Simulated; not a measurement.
## Cr3GaN: an electron-density study

Space group Pm-3m; the calculation finds a residual pressure of about −10 GPa at this fixed cell; computed without spin polarisation. The cell comes from a database of computed structures, not from a measurement.

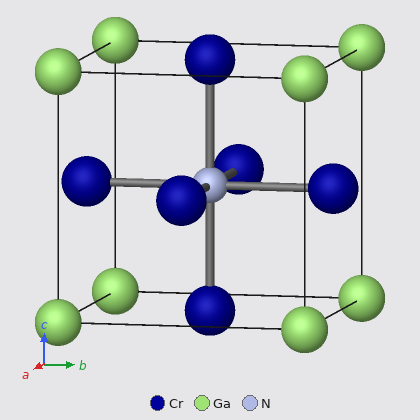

The conventional cell.

```
Cr Ga N
1.0
     3.82920    0.00000    0.00000
     0.00000    3.82920    0.00000
     0.00000    0.00000    3.82920
Cr Ga N
3 1 1
Cartesian
  1.9146 0.0000 1.9146
  0.0000 1.9146 1.9146
  1.9146 1.9146 0.0000
  0.0000 0.0000 0.0000
  1.9146 1.9146 1.9146
```

These are results of an electronic-structure code, DFT PBEsol, scalar-relativistic, plane waves, PAW, not measurements.

Core electrons are frozen (PAW), so the maps are meaningful between the atoms, not at the nuclei.

Part 1: Bonding charge

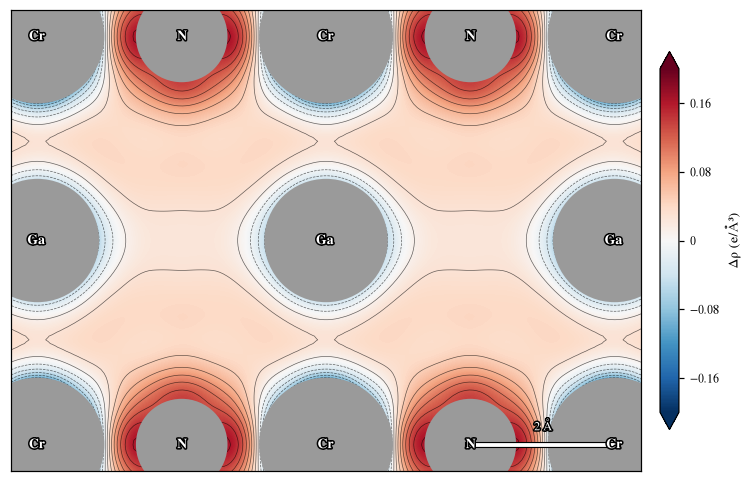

Density of the crystal less the sum of free-atom densities: a map on the (110) plane of the conventional cell, with grey discs over the atomic cores. Cores are masked to 0.9 Å (Cr), 0.8 Å (Ga) and 0.6 Å (N).

**Read the map: where is density gained and where lost?**

Cr–N (1.91 Å): Δρ is +0.05 e/Å³ at the midpoint (close to a masked core, so read it with care).
Cr–Cr (2.71 Å): Δρ is +0.04 e/Å³ at the midpoint (this contact isn't in the plane drawn).
Cr–Ga (2.71 Å): Δρ is +0.03 e/Å³ at the midpoint.
Over the whole cell, outside the masked cores, the largest gain lies at the edge of the masked core of N, and the largest loss lies at the edge of the masked core of Cr.
The rearranged charge, half the integral of |Δρ|, is about 0.28 e an atom.
Bader charges: Cr +0.65, Ga −0.33 and N −1.63 e.

Part 2: States by energy

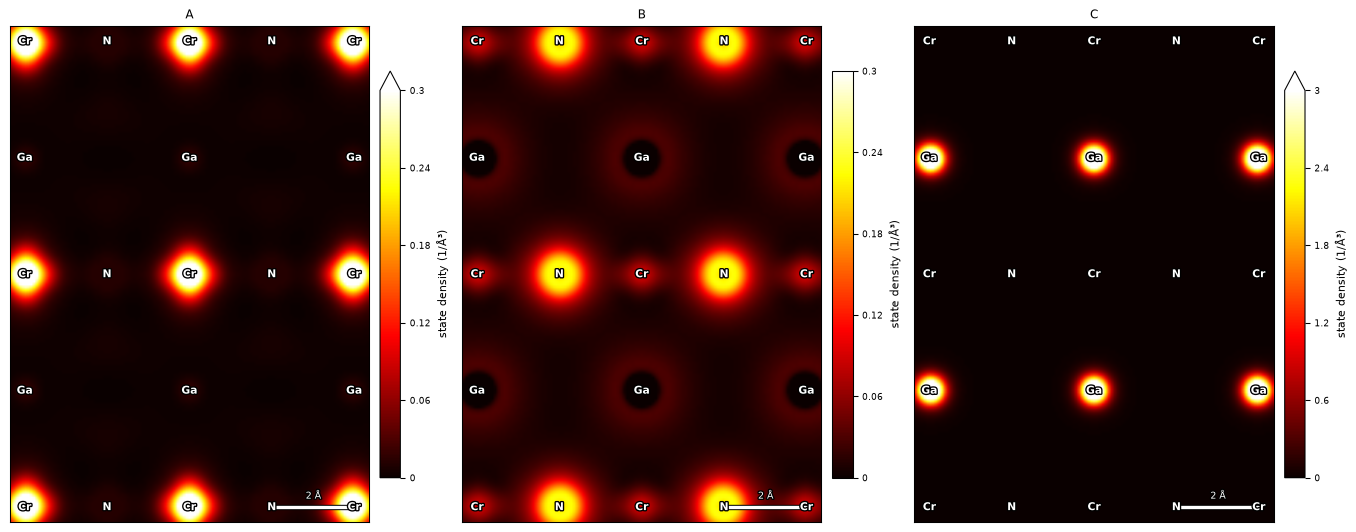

Cr3GaN: densities of the states in three energy windows, on the (101) plane of the conventional cell.

**Match the panels to the energy ranges (zero at the Fermi level): −14.60 to −14.45 eV, −9.1 to −6.0 eV and −0.25 to +0.25 eV.**

Panel A: −0.25 to +0.25 eV, the states at the Fermi level, mainly Cr 3d (95 %).
Panel B: −9.1 to −6.0 eV, the lower third of the occupied valence band, mainly N 2p (40 %), Cr 3d (30 %) and Ga 4s (15 %).
Panel C: −14.60 to −14.45 eV, a separate group of bands (semicore or deep states), mainly Ga 3d (over 95 %).
The characters are Löwdin shares on a minimal set of atomic orbitals.

Part 3: Change of volume

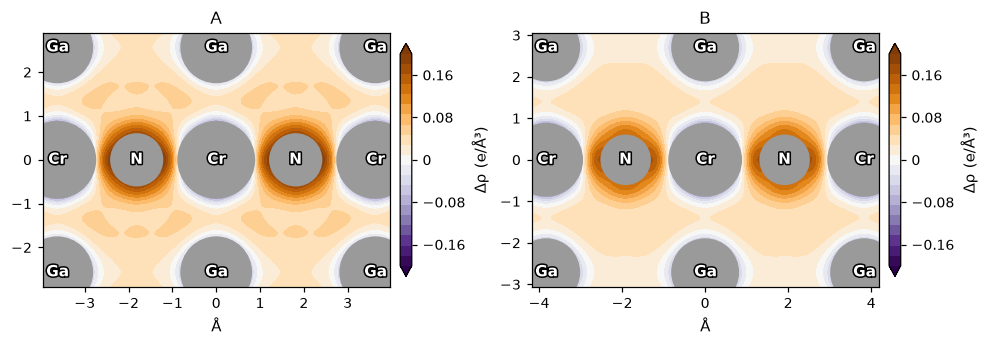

Cr3GaN: deformation density on the (110) plane of the conventional cell at two volumes, with the same fractional coordinates and one colour scale. Grey discs cover the cores.

**How do the two volumes compare, and how does the bonding charge respond?**

B is the larger cell: A has 85 % of the volume of B.
- From B to A, Cr–Ga goes from 2.71 to 2.56 Å, and Δρ at its midpoint from +0.027 to +0.029 e/Å³.
- The pressure is −10 GPa in B and 41 GPa in A.
- Bader charges in B: Cr +0.65, Ga −0.33 and N −1.63 e; in A: Cr +0.63, Ga −0.31 and N −1.58 e.
- The rearranged charge is 0.28 e an atom in B and 0.28 e in A.

Part 4: Putting it together

Charge passes from Cr (Pauling electronegativity 1.66, the largest loss an atom) to N (3.04, the largest gain), the direction that the scale predicts; the Bader charges fall short of whole formal charges, as they usually do. The two pressures give a mean stiffness −ΔP/Δln V of about 313 GPa over this range, with the atoms held at their fractional positions.

Run times: 45 s (base cell), 6 s (state densities) and 48 s (scaled cell), on 2 threads of Arm Neoverse N1, with other jobs on the host.
